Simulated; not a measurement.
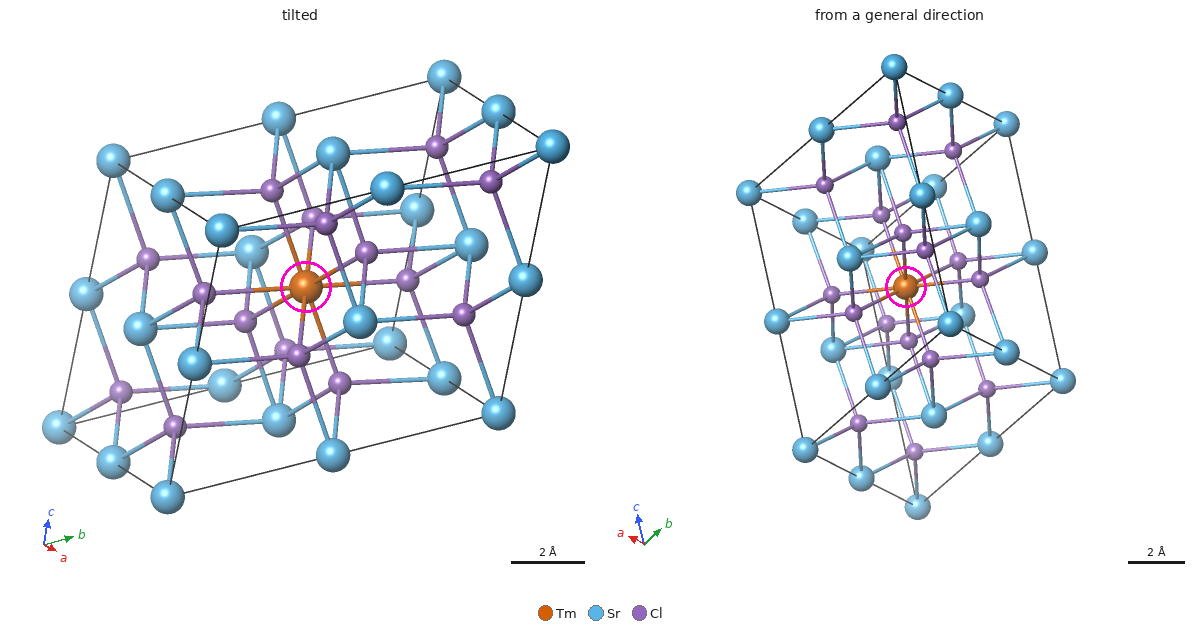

Crystal structure, ball-and-stick style, seen slightly off an axis and from a general direction. One supercell is framed, with atoms on its boundary repeated. The host is SrCl₂, in a cell of 24 sites, and the cell is neutral. A ring marks the defect's site.

What defect is present?

Thulium on a strontium site (a substitutional impurity). It is bonded to eight Cl in a cubic arrangement at about 2.9 Å.

The atoms were relaxed in the host's cell with the program, DFT PBEsol+U, scalar-relativistic, plane waves, PAW.

Run time: the PBEsol+U relaxation behind this took 32 s of wall time on 8 threads of Intel Xeon 6975P-C (Granite Rapids). Shared machine; development build.
